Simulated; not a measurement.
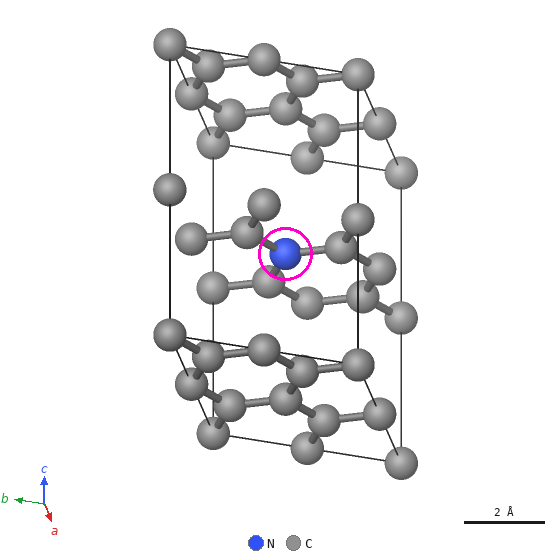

An orthographic ball-and-stick view of the structure, from a general direction. The box is the supercell; atoms on or close to its faces, edges and corners are drawn wherever they repeat. The host is C, in a cell of 16 sites, and the cell is neutral. A ring marks the defect's site.

What imperfection does the supercell contain?

Nitrogen on a carbon site (a substitutional impurity). It is bonded to three C in a trigonal planar arrangement at about 1.4 Å.

The atoms were relaxed in the host's cell with DFT PBE, scalar-relativistic, plane waves, PAW.

Run time: the PBE relaxation behind this (16 atoms in its input) took 28 s of wall time on 4 threads of Arm Neoverse V1, with a peak memory of 0.63 GiB. The machine was shared with other jobs. The program was a development build.
